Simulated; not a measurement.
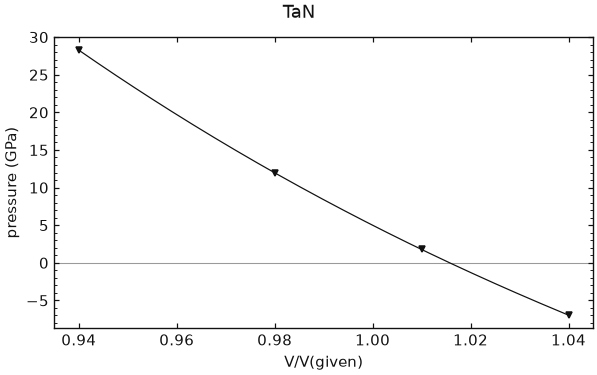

The picture above shows the pressure against V/V(given) for TaN, space group P-62m (No. 189).

The given structure:
```yaml
crystal:
  lattice:
    - [5.19600, 0.00000, 0.00000]
    - [-2.59800, 4.49990, 0.00000]
    - [0.00000, 0.00000, 2.91100]
  atoms:
    - { symbol: Ta, position: [0.33333, 0.66667, 0.50000] }
    - { symbol: Ta, position: [0.66667, 0.33333, 0.50000] }
    - { symbol: Ta, position: [0.00000, 0.00000, 0.00000] }
    - { symbol: N, position: [0.39280, 0.00000, 0.00000] }
    - { symbol: N, position: [0.60720, 0.60720, 0.00000] }
    - { symbol: N, position: [0.00000, 0.39280, 0.00000] }
```

Method: periodic Kohn-Sham DFT of a crystal at fixed atoms, scaled to the stated factor times the given cell; pressure positive in compression. Level: PBE.

method all-electron PAW; relativity scalar; k mesh 6×6×9; occupations Fermi–Dirac; smearing width 0.01 eV; nucleus Gaussian.

V(given) is 11.34 Å³/atom.

From this curve and the settings, what does the calculation give for the largest field gradient Vzz at the same points?

The largest field gradient Vzz rises from −19.937 1e21 V/m² at V/V(given) 0.94 to −16.884 1e21 V/m² at 1.04.

```csv
V/V(given),largest field gradient Vzz (1e21 V/m²)
0.94,-19.937
0.98,-18.622
1.01,-17.722
1.04,-16.884
```

Limits of the calculation: field gradient without spin-orbit coupling on heavy atoms; no gap: field gradients move with the k mesh; no spin-orbit coupling on heavy atoms; the atomic fractions, and in a volume scan the shape, are frozen while scaling, which makes layered, chain and framework solids too stiff.

Time and hardware: 4 timed runs behind this (inputs of 6 atoms) took 67 to 71 s of wall time each, on 2 threads of Arm Neoverse V1. Launch command: `dft run input.yaml --threads 2 --pin off --max-ram 6144MiB --backend cpu --events-out ev --progress --plain --runs-dir out`. The hosts were shared with other jobs. The program was a development build.
